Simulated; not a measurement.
# Single-point calculation of TlCrTe2 (part 1 of 2)

The run: single-point calculation of TlCrTe2 (P-3m1, 4 atoms in the cell). Method and program: DFT LDA+U, spin-orbit coupling, plane waves, PAW, Ueff = 7 eV on Cr atom 1 d.

The structure derives from a Materials Project entry. It belongs to a series of runs on one base structure; here: from atoms, default search. Figures and captions count atoms from 1; the log counts them from 0 in places.

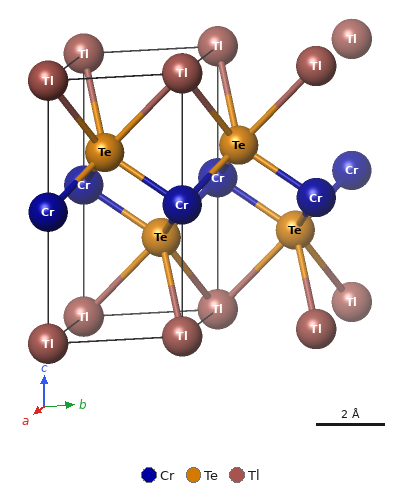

The structure as given in the input (ball-and-stick view of the cell of the calculation, repeated 1 × 2 × 1, seen slightly off an axis). An atom can appear more than once, as a periodic image.

### Key numbers

| quantity | value |
| --- | --- |
| outcome | converged |
| space group (tolerance 0.01 Å) | P-3m1 (164) |
| electrons treated | 59 |
| free energy | −28160.6318 eV |
| Fermi energy | 8.656 eV |
| gap on the k-point mesh | none (metallic) |
| net moment of the cell | 3.41 μB |
| integrated absolute moment | 5.24 μB |
| pressure | −0.44 GPa |
| largest force (length of the vector) | 0.627 eV/Å |
| hardware | 4 threads of AMD EPYC (Zen 5), 16 GiB of memory available, shared host |
| wall time | 27 s (CPU time 1.8 min) |
| peak memory | 1.6 GiB |

### Remarks

Warnings of the run: the SCF threshold is looser than advised for the printed stress.

### Input
```yaml
crystal:
  lattice:
    - [4.10983338, 0.0, 0.0]
    - [-2.05491669, 3.55922011, 0.0]
    - [0.0, 0.0, 7.94888413]
  atoms:
    - { symbol: Cr, position: [0.0, 0.0, 0.5], spin: 3.0, spin_axis: [0.707107, 0.707107, 0.0] }
    - { symbol: Te, position: [0.6666666667, 0.3333333333, 0.68330262] }
    - { symbol: Te, position: [0.3333333333, 0.6666666667, 0.31669738] }
    - { symbol: Tl, position: [0.0, 0.0, 0.0] }
basis:
  ecutwfc: 420
  ecutrho_ratio: 4
kpoints:
  mp_grid: { grid: [5, 5, 3] }
hamiltonian:
  xc: lda
  hubbard: { sites: [{ site: 0, l: d, u_eff: 7.0 }] }
scf:
  occupations: { method: gaussian, width: 0.05 }
output:
  forces: true
  stress: true
  eigenvalues: true
  populations: true
  hubbard: { sites: [{ site: 0, l: d }] }
  write_density: true
  write_potential: true
  elf: true
  volumetric_format: npy
magnetization:
  noncollinear: true
  spin_orbit: true
```

Launched with:
```bash
dft run input.yaml --threads 4 --pin off --max-ram 6144MiB --backend cpu --events-out ev --progress --plain --runs-dir out
```

### What the program printed
```
Warning: output.stress: scf.convergence.dr2_threshold = 1e-7 eV (the SCF's general default) is looser than the 4e-10 eV advised for a printed stress (1e-10 eV for each atom of the cell: 4). What an SCF threshold leaves in a stress goes as its square root, and in the free energy as the threshold itself, and one threshold admits the most on a small cell: of the crystals measured, under no hybrid functional and no lock of the moments, on runs that ended without the residual-converged pass, on stresses that held no estimate of that error, the worst erred by over 100 MPa in a component at 1e-7 eV an atom and by under 5 at 1e-10. Set scf.convergence.dr2_threshold to 4e-10 eV or tighter. The threshold is an SCF's pass mark: one that does not reach it within its budget of iterations ends unconverged, or closes short of it on a stop that the run arms, and scf.convergence.dr2_threshold's page says what that costs each kind of run
Cr: projections on atomic orbitals take those of the free atom [Ne] 3s2 3p6 3d5 4s1, of charge +0.00 (hamiltonian.pseudopotentials.projection_atoms); the dataset's partial waves leave at most 4.0e-10 of an orbital's norm unspanned inside its sphere
Te: projections on atomic orbitals take those of the free atom [Kr] 4d10 5s2 5p4, of charge +0.00 (hamiltonian.pseudopotentials.projection_atoms); the dataset's partial waves leave at most 2.3e-7 of an orbital's norm unspanned inside its sphere
Tl: projections on atomic orbitals take those of the free atom [Xe 4f14] 5d10 6s2 6p1, of charge +0.00 (hamiltonian.pseudopotentials.projection_atoms); the dataset's partial waves leave at most 5.0e-6 of an orbital's norm unspanned inside its sphere
Engine: dft, x86_64-unknown-linux-gnu
Pseudopotentials: kind: paw_fr
Pseudopotential: Cr, paw_fr, valence charge 14, recommended cutoff 420 eV (normal), Cr.paw#standard-fr
Pseudopotential: Te, paw_fr, valence charge 16, recommended cutoff 420 eV (normal), Te.paw#standard-fr
Pseudopotential: Tl, paw_fr, valence charge 13, recommended cutoff 420 eV (normal), Tl.paw#standard-fr
Functional definition: SPW92
  exchange = slater_x
  correlation = pw_c
Crystal: 4 atoms, lattice volume = 116.275 Å³
Basis set: ecut = 420 eV, 2259 PW (Γ)
Bands: 72, of which v1, the nominal top of the filled ones, is band 59 counted from 1 (58 counted from 0)
Symmetry: 2 space group operations
Magnetic group: BNS 2.4 (UNI 4), of the structure as read, at distance tolerance 4.9e-5 Å
k-points: 38 of 75
Projection manifold: j_resolved (fully-relativistic pseudo-atomic orbitals)
Non-local potential: Cr, projectors of the file, l = 0: 3, l = 1: 4, l = 2: 6, l = 3: 2
Non-local potential: Te, projectors of the file, l = 0: 2, l = 1: 4, l = 2: 4, l = 3: 4
Non-local potential: Tl, projectors of the file, l = 0: 2, l = 1: 4, l = 2: 4, l = 3: 2
PAW form: soft (Blöchl's): semilocal exchange-correlation on the pseudo side does not see the compensation charge
PAW frozen core: Cr, regenerated for the run's functional, and the local potential with it (the file was generated under x = pbe(κ = 0.804, μ = 0.2195149727645171), c = pbe(β = 0.06672455060314922))
PAW frozen core: Te, regenerated for the run's functional, and the local potential with it (the file was generated under x = pbe(κ = 0.804, μ = 0.2195149727645171), c = pbe(β = 0.06672455060314922))
PAW frozen core: Tl, regenerated for the run's functional, and the local potential with it (the file was generated under x = pbe(κ = 0.804, μ = 0.2195149727645171), c = pbe(β = 0.06672455060314922))
PAW one-centre angular grid: Cr, 590 points (default); XC on 64 Gauss nodes
PAW one-centre angular grid: Te, 590 points (default); XC on 64 Gauss nodes
PAW one-centre angular grid: Tl, 590 points (default); XC on 64 Gauss nodes
Initial density: superposition of atomic densities (chi_scale 0.1, normalization cell)
Starting moments: Σ|m| = 3 μB on 1 of 4 sites
Initial wavefunctions: pseudopotential atomic-orbital guess
Functional: x = slater, c = lda
SCF iter   1: F=—  HF=-28160.180385 eV  |F-HF|=—  |Δ(HF+E_count)|=         —  Δρ=5.39e-2  dr2=4.25e0  dr2_m=2.29e-1  ethr=3.10e-3  |M|=3.13e0 ∫|m|=4.33e0 μB  |m|>n=0.0e0 m-floor=0.0e0 τ_xc=3.6e-17  β_m=1.00  ⟨swp⟩=7.8  Hψ=13187  notcnv=0  defer=48
preconditioner: auto → Kerker (q_TF=auto, 2.437 Å⁻¹)  [metal: Δε(μ)=0.025 eV  Ē_g=9.709 eV  σ=0.050 eV  W_gap=0.27  n_scr=36 (ndim 8)  ℏωp=19.2 eV  f_vac=0.006  D(μ)=0.79/eV (n_scr^D=2)]
spin=Noncollinear: Kerker preconditioning applied to the charge; magnetization (m_x, m_y, m_z) channels mix plain (no charge-response kernel on spin).
SCF iter   2: F=—  HF=-28160.275832 eV  |F-HF|=—  |Δ(HF+E_count)|=   9.54e-2  Δρ=1.97e-2  dr2=6.94e-1  dr2_m=2.06e-1  ethr=3.10e-3  |M|=3.32e0 ∫|m|=4.90e0 μB  |m|>n=0.0e0 m-floor=0.0e0 τ_xc=7.8e-17  β_m=1.00  ⟨swp⟩=2.5  Hψ=5469  notcnv=0  defer=294
preconditioner: auto → Resta (q_TF=auto, 2.437 Å⁻¹)  ε∞=4.9  [insulator: Δε(μ)=0.087 eV  Ē_g=9.761 eV  σ=0.050 eV  W_gap=0.74  n_scr=36 (ndim 8)  ℏωp=19.2 eV  f_vac=0.008  D(μ)=1.34/eV (n_scr^D=2)  ε∞_Penn≈4.9]
spin=Noncollinear: Resta preconditioning applied to the charge; magnetization (m_x, m_y, m_z) channels mix plain (no charge-response kernel on spin).
SCF iter   3: F=—  HF=-28160.296183 eV  |F-HF|=—  |Δ(HF+E_count)|=   2.04e-2  Δρ=9.64e-3  dr2=2.51e-1  dr2_m=9.81e-3  ethr=1.18e-3  |M|=3.33e0 ∫|m|=5.06e0 μB  |m|>n=0.0e0 m-floor=0.0e0 τ_xc=9.7e-17  β_m=1.00  ⟨swp⟩=2.4  Hψ=3168  notcnv=0  defer=301
SCF iter   4: F=—  HF=-28160.395217 eV  |F-HF|=—  |Δ(HF+E_count)|=   9.90e-2  Δρ=2.63e-3  dr2=1.39e-2  dr2_m=1.07e-3  ethr=4.25e-4  |M|=3.34e0 ∫|m|=5.11e0 μB  |m|>n=0.0e0 m-floor=0.0e0 τ_xc=9.7e-17  β_m=1.00  ⟨swp⟩=3.3  Hψ=3745  notcnv=0  defer=277
SCF iter   5: F=—  HF=-28160.503996 eV  |F-HF|=—  |Δ(HF+E_count)|=   1.09e-1  Δρ=3.76e-3  dr2=1.78e-2  dr2_m=3.67e-3  ethr=2.36e-5  |M|=3.38e0 ∫|m|=5.17e0 μB  |m|>n=0.0e0 m-floor=0.0e0 τ_xc=9.5e-17  β_m=1.00  ⟨swp⟩=2.6  Hψ=5297  notcnv=0  defer=264
SCF iter   6: F=—  HF=-28160.558605 eV  |F-HF|=—  |Δ(HF+E_count)|=   5.46e-2  Δρ=1.13e-3  dr2=2.35e-3  dr2_m=6.64e-5  ethr=2.36e-5  |M|=3.38e0 ∫|m|=5.18e0 μB  |m|>n=0.0e0 m-floor=0.0e0 τ_xc=8.8e-17  β_m=1.00  ⟨swp⟩=2.1  Hψ=5128  notcnv=0  defer=264
SCF iter   7: F=—  HF=-28160.593119 eV  |F-HF|=—  |Δ(HF+E_count)|=   3.45e-2  Δρ=3.79e-4  dr2=2.51e-4  dr2_m=4.29e-5  ethr=3.98e-6  |M|=3.38e0 ∫|m|=5.19e0 μB  |m|>n=0.0e0 m-floor=0.0e0 τ_xc=8.6e-17  β_m=0.30  ⟨swp⟩=2.0  Hψ=4867  notcnv=0  defer=264
Mixer restart at iter 7: flushing history
spin-set hold released at iteration 7 (site moments contracting): the magnetisation degrees of freedom join the quasi-Newton model from the next iteration; the mixer history was flushed
SCF iter   8: F=—  HF=-28160.611324 eV  |F-HF|=—  |Δ(HF+E_count)|=   1.82e-2  Δρ=6.86e-4  dr2=8.31e-4  dr2_m=2.54e-4  ethr=4.26e-7  |M|=3.39e0 ∫|m|=5.20e0 μB  |m|>n=0.0e0 m-floor=0.0e0 τ_xc=8.5e-17  β_m=0.65  ⟨swp⟩=2.4  Hψ=4729  notcnv=0  defer=264
SCF iter   9: F=—  HF=-28160.632200 eV  |F-HF|=—  |Δ(HF+E_count)|=   2.09e-2  Δρ=1.75e-3  dr2=3.44e-3  dr2_m=2.82e-4  ethr=4.26e-7  |M|=3.40e0 ∫|m|=5.22e0 μB  |m|>n=0.0e0 m-floor=0.0e0 τ_xc=8.2e-17  β_m=0.53  ⟨swp⟩=3.4  Hψ=7036  notcnv=0  defer=264
SCF iter  10: F=—  HF=-28160.631571 eV  |F-HF|=—  |Δ(HF+E_count)|=   6.28e-4  Δρ=4.20e-4  dr2=1.49e-4  dr2_m=9.44e-5  ethr=4.26e-7  |M|=3.41e0 ∫|m|=5.23e0 μB  |m|>n=0.0e0 m-floor=0.0e0 τ_xc=8.2e-17  β_m=0.76  ⟨swp⟩=3.0  Hψ=4946  notcnv=0  defer=264
SCF iter  11: F=—  HF=-28160.631712 eV  |F-HF|=—  |Δ(HF+E_count)|=   1.41e-4  Δρ=5.08e-5  dr2=1.95e-6  dr2_m=1.59e-6  ethr=2.52e-7  |M|=3.41e0 ∫|m|=5.23e0 μB  |m|>n=0.0e0 m-floor=0.0e0 τ_xc=8.3e-17  β_m=0.88  ⟨swp⟩=2.8  Hψ=3764  notcnv=0  defer=267
SCF iter  12: F=—  HF=-28160.631793 eV  |F-HF|=—  |Δ(HF+E_count)|=         —  Δρ=4.01e-5  dr2=1.91e-6  dr2_m=6.53e-7  ethr=3.30e-9  |M|=3.41e0 ∫|m|=5.24e0 μB  |m|>n=0.0e0 m-floor=0.0e0 τ_xc=8.2e-17  β_m=0.88  ⟨swp⟩=6.4  Hψ=9212  notcnv=0  defer=267
SCF iter  13: F=—  HF=-28160.631802 eV  |F-HF|=—  |Δ(HF+E_count)|=   8.63e-6  Δρ=1.57e-5  dr2=1.51e-7  dr2_m=1.52e-7  ethr=3.23e-9  |M|=3.41e0 ∫|m|=5.24e0 μB  |m|>n=0.0e0 m-floor=0.0e0 τ_xc=8.4e-17  β_m=0.94  ⟨swp⟩=4.9  Hψ=6673  notcnv=0  defer=267
SCF iter  14: F=—  HF=-28160.631807 eV  |F-HF|=—  |Δ(HF+E_count)|=   5.50e-6  Δρ=5.88e-6  dr2=3.98e-8  dr2_m=1.43e-8  ethr=1.69e-10  |M|=3.41e0 ∫|m|=5.24e0 μB  |m|>n=0.0e0 m-floor=0.0e0 τ_xc=8.2e-17  β_m=0.97  ⟨swp⟩=25.5  Hψ=36224  notcnv=0
SCF iter  15: F=—  HF=-28160.631808 eV  |F-HF|=—  |Δ(HF+E_count)|=   1.28e-6  Δρ=4.26e-6  dr2=2.57e-8  dr2_m=7.11e-9  ethr=6.75e-11  |M|=3.41e0 ∫|m|=5.24e0 μB  |m|>n=0.0e0 m-floor=0.0e0 τ_xc=8.2e-17  β_m=0.99  ⟨swp⟩=19.9  Hψ=29686  notcnv=0
SCF iter  16: F=—  HF=-28160.631810 eV  |F-HF|=—  |Δ(HF+E_count)|=   1.76e-6  Δρ=3.92e-6  dr2=3.28e-8  dr2_m=7.46e-9  ethr=4.35e-11  |M|=3.41e0 ∫|m|=5.24e0 μB  |m|>n=0.0e0 m-floor=0.0e0 τ_xc=8.1e-17  β_m=0.99  ⟨swp⟩=20.4  Hψ=30924  notcnv=0
SCF iter  17: F=—  HF=-28160.631812 eV  |F-HF|=—  |Δ(HF+E_count)|=   1.97e-6  Δρ=7.91e-6  dr2=7.92e-8  dr2_m=1.51e-8  ethr=4.35e-11  |M|=3.41e0 ∫|m|=5.24e0 μB  |m|>n=0.0e0 m-floor=0.0e0 τ_xc=8.1e-17  β_m=1.00  ⟨swp⟩=20.7  Hψ=31489  notcnv=0
SCF iter  18: F=-28160.631816 eV  HF=-28160.631816 eV  |F-HF|=3.90e-8  |Δ(HF+E_count)|=   4.24e-6  Δρ=5.66e-6  dr2=3.60e-8  dr2_m=9.44e-9  ethr=4.35e-11  |M|=3.41e0 ∫|m|=5.24e0 μB  |m|>n=0.0e0 m-floor=0.0e0 τ_xc=8.1e-17  ⟨swp⟩=22.6  Hψ=34091  notcnv=0
SCF 1 converged in 18 iterations: F = -28160.631816 eV  dr2 = 3.60e-8
  greatest PAW one-centre occupation: 1.000 electrons in one spin orbital (limit 2), on the Cr atom at site 0 (counted from 0), in its partial waves of l = 0
```

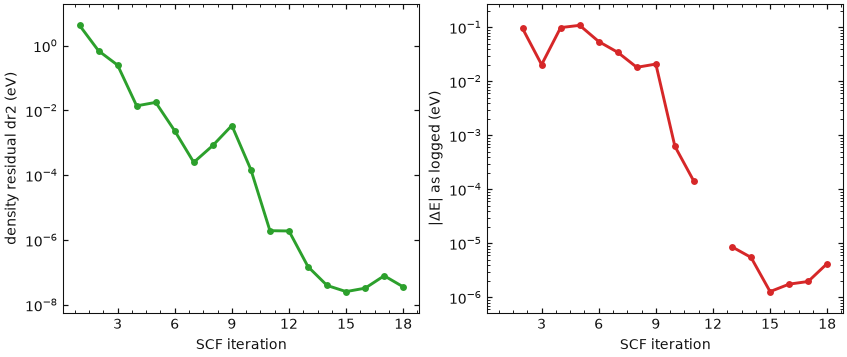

Convergence of the self-consistent field: density residual dr2 and size of the energy change against the SCF iteration. The residual falls unevenly and jumps up by a factor of two or more 3 times on the way down.

```
SCF converged after 18 iterations
Magnetization: |M| = 3.4081 μB,  M = (+2.6569, +2.1312, +0.1188) μB
Absolute magnetization: 5.2388 μB (∫|m|, with the PAW one-centre terms)
Moment direction: turned by 0.1148 rad
  site 0: m = (+3.0668, +2.4598, +0.1376) μB, |m| = 3.9338 μB  (R = 1.15 Å)
  site 1: m = (-0.2090, -0.1675, -0.0095) μB, |m| = 0.2680 μB  (R = 1.15 Å)
  site 2: m = (-0.2090, -0.1675, -0.0095) μB, |m| = 0.2680 μB  (R = 1.15 Å)
  site 3: m = (-0.0399, -0.0320, -0.0017) μB, |m| = 0.0512 μB  (R = 1.43 Å)
Free energy (F): -28160.631816 eV
Harris-Foulkes:  -28160.631816 eV  (|F-HF|=3.90e-8)
Internal energy: -28160.629792 eV  (E = F + TS)
E sigma→0 (E₀):  -28160.630804 eV
Entropy (-TS):   -0.002025 eV (-0.506 meV/atom)
Fermi energy:    8.656362 eV
```
